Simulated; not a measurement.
TaN (space group P-6m2, No. 187). Coordinates: coordinates from a relaxation with DFT PBEsol, scalar-relativistic, plane waves, PAW.

```yaml
crystal:
  lattice:
    - [2.92399, 0.00000, 0.00000]
    - [-1.46200, 2.53225, 0.00000]
    - [0.00000, 0.00000, 2.87073]
  atoms:
    - { symbol: Ta, position: [0.33333, 0.66667, 0.50000] }
    - { symbol: N, position: [0.00000, 0.00000, 0.00000] }
```

Describe the stacking along c, with columns A (0, 0), B (1/3, 2/3), C (2/3, 1/3) of the hexagonal mesh.

N(A) – Ta(B) (two layers in 2.87 Å).

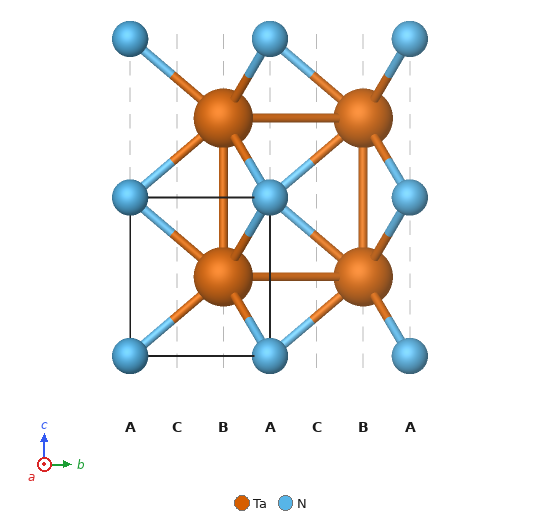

Projection along an edge of the hexagonal mesh, stacking direction c upwards. The dashed lines mark the three columns A (0, 0), B (1/3, 2/3) and C (2/3, 1/3). The sequence starts with the first layer at or above the cell's origin.

Time and hardware: the PBEsol cell relaxation behind this (2 atoms in its input) took 60 s of wall time on one thread of Arm Neoverse V2. The host was shared, and the program was a development build.
